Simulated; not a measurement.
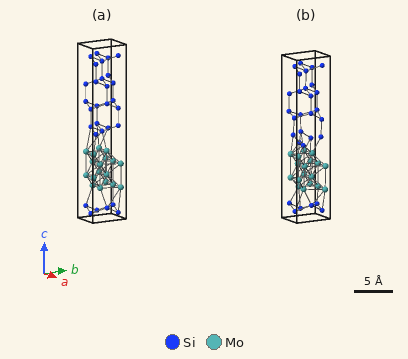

The structure of an interface cell of composition Si15Mo8 before (left) and after (right) a relaxation, at one scale.

Style: ball-and-stick. Shown: the cell of the calculation (origin shifted), slightly off an axis.

Case: film shifted by (0, 0) in the plane.

All numbers below come from DFT PBE, scalar-relativistic, plane waves, PAW. Set-up: plane-wave cutoff 420 eV; k-point mesh 6 × 6 × 2; occupations gaussian; smearing width 0.1 eV; no spin polarisation; cell relaxed at fixed a, b, gamma, alpha, beta; force threshold 0.02 eV/Å; at most 70 steps.

**Summarise the run.**

The run was cut off at its time limit before the relaxation converged, so the last structure is only a point on the way. Over 11 accepted moves (13 points after the start) the energy falls by 4.574 eV per cell of the calculation. Largest force component: 1.3 eV/Å at the start, 0.11 eV/Å at the end. Pressure: −3.68 GPa at the start and 1.26 GPa at the end. The line search rejected the trial steps at points 8, 12 of the run, counted from 0. The largest moves relative to the cell, 1.29 Å, are those of Si atoms. By element the largest moves are Si 1.29 Å, Mo 0.58 Å. The drawn cell changes as follows: a = b unchanged at 6.699 Å, c 23.562 → 22.000 Å (−6.6 %); the volume changes by −6.6 %. Near-neighbour distances that change, for instance: Mo–Si 4.521 → 2.722 Å, Mo–Si 4.461 → 2.852 Å, Mo–Si 4.086 → 2.692 Å, Mo–Si 3.851 → 2.502 Å. New near contacts form: Mo–Si (3.74 → 2.57 Å), Mo–Si (3.85 → 2.50 Å), Mo–Si (3.85 → 2.51 Å). Bond angles that change, for instance: Si–Si–Si 109.5° → 82.7°, Si–Si–Si 109.5° → 91.3°, Si–Si–Mo 117.4° → 135.1°. The run took 86 min on 8 threads of AMD EPYC (Zen 3), with other jobs on the host, peak memory 10 GiB.
